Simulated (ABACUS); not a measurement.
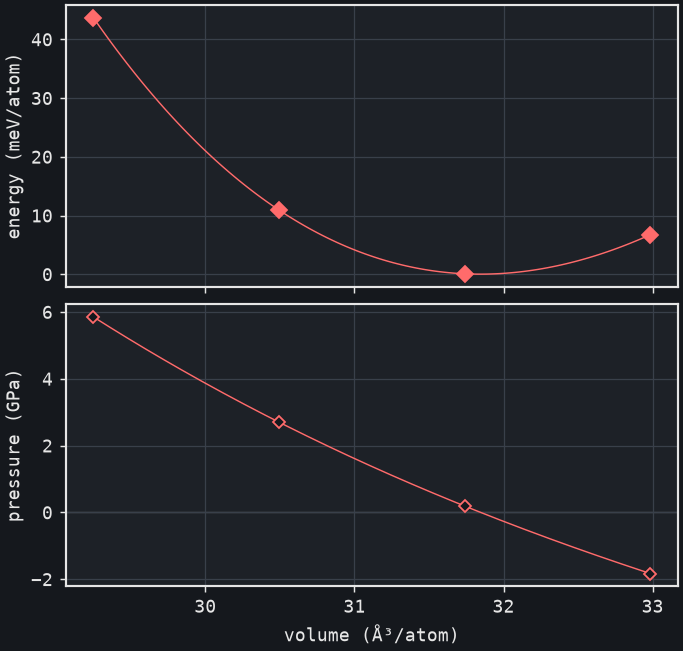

Plotted: energy and pressure against volume for Bi, space group Im-3m (No. 229).

Cell as given: a = 3.432 Å, b = 3.432 Å, c = 3.432 Å, α = 109.47°, β = 109.47°, γ = 109.47°; 1 atom.

How it was computed, with ABACUS 3.10.1: DFT in plane waves or numerical atomic orbitals with pseudopotentials, no spin polarisation; energies at scaled volumes of the given cell, shape and fractions fixed, counted from the fit's minimum, third-order Birch-Murnaghan fit. Level: SCAN.

```tsv
setting	value
k mesh	7×7×7
occupations	Fermi–Dirac
smearing width	0.05 eV
potentials	SG15 ONCV 1.2 PBE
wave cutoff	1361 eV
density cutoff	5442 eV
program settings	basis DZP
```

The numbers behind the figure:

```json
{"volume (Å³/atom)": "29.25", "energy (meV/atom)": "43.70", "pressure (GPa)": "5.85"}
{"volume (Å³/atom)": "30.49", "energy (meV/atom)": "10.92", "pressure (GPa)": "2.70"}
{"volume (Å³/atom)": "31.74", "energy (meV/atom)": "0.06", "pressure (GPa)": "0.19"}
{"volume (Å³/atom)": "32.98", "energy (meV/atom)": "6.71", "pressure (GPa)": "-1.83"}
```

Keep in mind: home made orbitals; spin-orbit coupling left out, heavy elements.

Cost: 4 of the runs behind this (SCAN equation of state) took 10 to 12 s of wall time each, on 4 MPI ranks of Intel Xeon Platinum 8488C (Sapphire Rapids). The hosts were shared, so the times are rough.
